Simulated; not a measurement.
**Single-point calculation, with input and output: LaO**

The run: single-point calculation of LaO (Fm-3m, 2 atoms in the cell). Method and program: DFT, revPBE, plane waves, PAW.

The structure was made by a generator, so it may or may not be a known phase. The run did not end well. Figures and captions count atoms from 1; the log counts them from 0 in places.

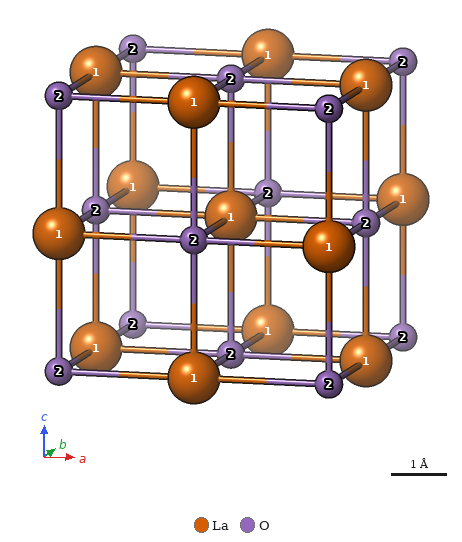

Figure 1. The input geometry (ball-and-stick view of the cell 4 times as large as that of the calculation, set on its symmetry axes, seen slightly off an axis; atoms are numbered from 1 in the order of the input). An atom can appear more than once, as a periodic image. Near neighbours in the periodic cell (some may lie outside the picture): La has 6 O at 2.58 Å; O has 6 La at 2.58 Å.

The input
```yaml
crystal:
  lattice:
    - [0.0, 2.5814863182, 2.5814863182]
    - [2.5814863182, 0.0, 2.5814863182]
    - [2.5814863182, 2.5814863182, 0.0]
  atoms:
    - { symbol: La, position: [0.5, 0.5, 0.5] }
    - { symbol: O, position: [0.0, 0.0, 0.0] }
  symmetry: { detect: false }
kpoints:
  mp_grid: { grid: [18, 18, 18] }
hamiltonian:
  xc: revpbe
scf:
  occupations: { method: gaussian, width: 0.1 }
output:
  forces: true
  eigenvalues: true
  stress: true
```

Machine: 1 thread of Intel Xeon @ 2.50GHz (Skylake/Cascade Lake), 189 GiB of memory available, shared host.

Command:
```bash
dft run input.yaml --threads 1 --pin off --max-ram 2560MiB --backend cpu --events-out ev --progress --plain --runs-dir out
```

What the program printed
```
Engine: dft, x86_64-unknown-linux-gnu
Pseudopotentials: kind: paw
Pseudopotential: La, paw, valence charge 11, recommended cutoff 420 eV (normal), La.paw
Pseudopotential: O, paw, valence charge 6, recommended cutoff 420 eV (normal), O.paw
Functional definition: revPBE
  parameter kappa = 1.245
  parameter beta = 0.06672455060314922
  exchange = pbe_x(kappa = kappa, mu = beta*pi^2/3)
  correlation = pbe_c(beta = beta)
Crystal: 2 atoms, lattice volume = 34.406 Å³
Basis set: ecut = 420 eV, 645 PW (Γ), exchange–correlation on 50×50×50 points (8 copies of the dense FFT grid, shifted against one another)
Bands: 13, of which v1, the nominal top of the filled ones, is band 9 counted from 1 (8 counted from 0)
Symmetry: 1 space group operations
k-points: 2920 of 5832 (time reversal used)
Non-local potential: La, projectors of the file, l = 0: 3, l = 1: 2, l = 2: 2, l = 3: 3
Non-local potential: O, projectors of the file, l = 0: 2, l = 1: 2, l = 2: 1
PAW form: soft (Blöchl's): semilocal exchange-correlation on the pseudo side does not see the compensation charge
PAW frozen core: La, regenerated for the run's functional, and the local potential with it (the file was generated under x = pbe(κ = 0.804, μ = 0.2195149727645171), c = pbe(β = 0.06672455060314922))
PAW frozen core: O, regenerated for the run's functional, and the local potential with it (the file was generated under x = pbe(κ = 0.804, μ = 0.2195149727645171), c = pbe(β = 0.06672455060314922))
PAW one-centre angular grid: La, 590 points (default); XC on 64 Gauss nodes
PAW one-centre angular grid: O, 110 points (default); XC on 64 Gauss nodes
Initial density: superposition of atomic densities (neutral atoms: chi_scale 0, normalization atom), corrected by the library's trained network
Initial wavefunctions: pseudopotential atomic-orbital guess
Functional: x = revpbe(κ = 1.245, μ = 0.2195149727645171), c = pbe(β = 0.06672455060314922)
SCF iter   1: F=—  HF=-6828.736855 eV  |F-HF|=—  |Δ(HF+E_count)|=         —  Δρ=4.79e-3  dr2=7.97e-3  ethr=1.77e-3  ⟨swp⟩=4.0  Hψ=158660  notcnv=0
preconditioner: auto → none  [metal: Δε(μ)=0.031 eV  Ē_g=12.949 eV  σ=0.100 eV  W_gap=0.17  n_scr=8 (ndim 8)  ℏωp=24.5 eV  f_vac=0.000  D(μ)=1.07/eV (n_scr^D=8)  sad-step TF]
SCF iter   2: F=—  HF=-6828.735736 eV  |F-HF|=—  |Δ(HF+E_count)|=   1.12e-3  Δρ=1.95e-3  dr2=7.41e-4  ethr=4.69e-5  ⟨swp⟩=2.3  Hψ=81287  notcnv=0
SCF iter   3: F=—  HF=-6828.735843 eV  |F-HF|=—  |Δ(HF+E_count)|=   1.07e-4  Δρ=8.09e-4  dr2=1.55e-4  ethr=4.36e-6  ⟨swp⟩=2.0  Hψ=46870  notcnv=0
SCF iter   4: F=—  HF=-6828.735930 eV  |F-HF|=—  |Δ(HF+E_count)|=   8.70e-5  Δρ=8.17e-5  dr2=1.63e-6  ethr=9.14e-7  ⟨swp⟩=2.5  Hψ=59518  notcnv=0
SCF iter   5: F=—  HF=-6828.735933 eV  |F-HF|=—  |Δ(HF+E_count)|=   3.23e-6  Δρ=1.74e-5  dr2=1.07e-7  ethr=9.57e-9  ⟨swp⟩=2.4  Hψ=62854  notcnv=0
```

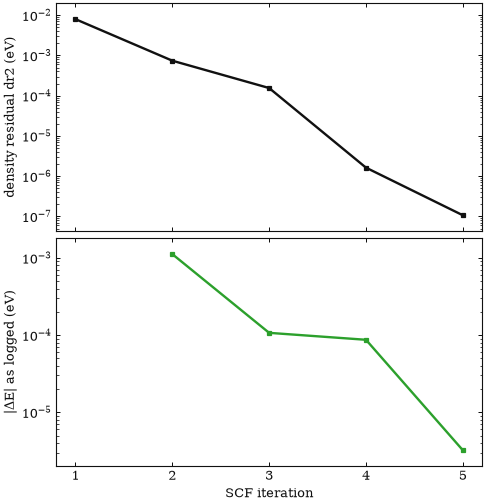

Figure 2. Convergence of the self-consistent field: density residual dr2 and size of the energy change against the SCF iteration. The run ended after 5 iterations.

Outcome

```json
{"quantity": "outcome", "value": "stopped at the time limit"}
{"quantity": "space group (tolerance 0.01 Å)", "value": "Fm-3m (225)"}
{"quantity": "wall time", "value": "3.5 min"}
{"quantity": "peak memory", "value": "1.7 GiB"}
```

What went wrong

Settings chosen away from the usual ones: hamiltonian.xc set to revpbe (from lda); crystal.symmetry set to {"detect": false}; basis.ecutwfc removed. The run was cut off by its time limit, so the output is incomplete.
